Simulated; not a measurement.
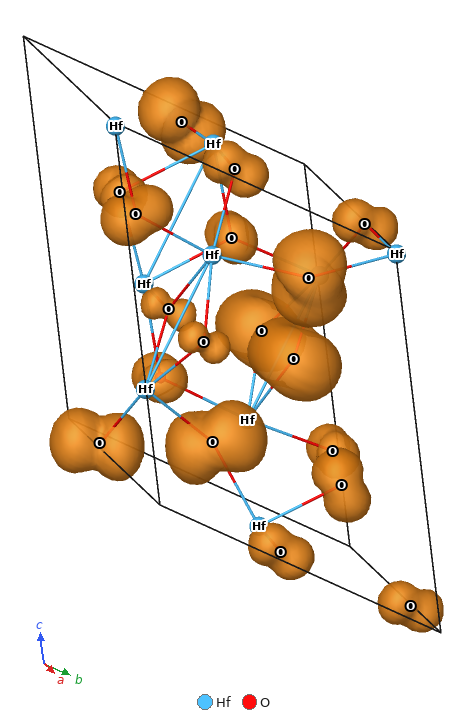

The picture shows: Hf₇O₁₆ (cell with a defect). Isosurface of the magnetisation density (up minus down) at +0.03 e/Å³ (orange), seen slightly off an axis. Sticks mark near contacts.

Spin-polarised.

Method: DFT PBEsol, scalar-relativistic, plane waves, PAW.

```xyz
23
Lattice="-4.8301 -4.8301 0.0000 -4.8301 4.8301 0.0000 4.8301 0.0000 -6.4194" Properties=species:S:1:pos:R:3 pbc="T T T"
Hf   -4.9098    0.0175   -0.0291
Hf   -0.0922    0.0802   -3.1947
Hf   -0.0315   -4.7642   -6.3588
Hf   -2.5211    2.4426   -1.5239
Hf   -2.2893   -2.4816   -4.7434
Hf   -2.3571   -2.5531   -1.6451
Hf   -2.4653    2.5009   -4.8650
O    -3.9145    3.9229   -1.6594
O    -3.9659   -1.3372   -5.2059
O    -3.5061   -0.8776   -1.1818
O     0.8900   -0.9312   -4.7314
O    -3.2264    1.5409   -3.2213
O     1.4228    1.4935   -6.3228
O    -3.3979   -3.3354   -3.2027
O    -3.3326    1.4246   -6.4071
O    -1.5638    3.2099   -3.1671
O    -1.4445   -1.5062   -6.4070
O    -1.5125   -1.4390   -3.1853
O    -1.5106   -1.4345   -0.0596
O    -0.9909    0.9748   -1.5642
O    -0.9837   -3.9322   -4.8803
O    -5.7257    0.9841   -1.5091
O    -0.9892    0.9779   -4.8246
```

Where is the spin, and how is it ordered?

Answer. The largest spin moments sit on O: +0.6 μB (×4) and +0.3 μB (×2) in one cell of 23 atoms, with smaller moments on other sites: O (up to +0.11 μB): parallel main moments (a ferromagnetic arrangement) in this solution. The cell of the calculation (23 atoms) carries 4.0 μB of net spin moment.

The PBEsol relaxation behind this (23 atoms in its input) needed 83 s on 4 threads of Arm Neoverse N1, with a peak memory of 1.6 GiB. The command was `dft run input.yaml --threads 4 --pin off --max-ram 10240MiB --backend cpu --events-out ev --progress --plain --runs-dir out`. The host was shared, and the program was a development build.
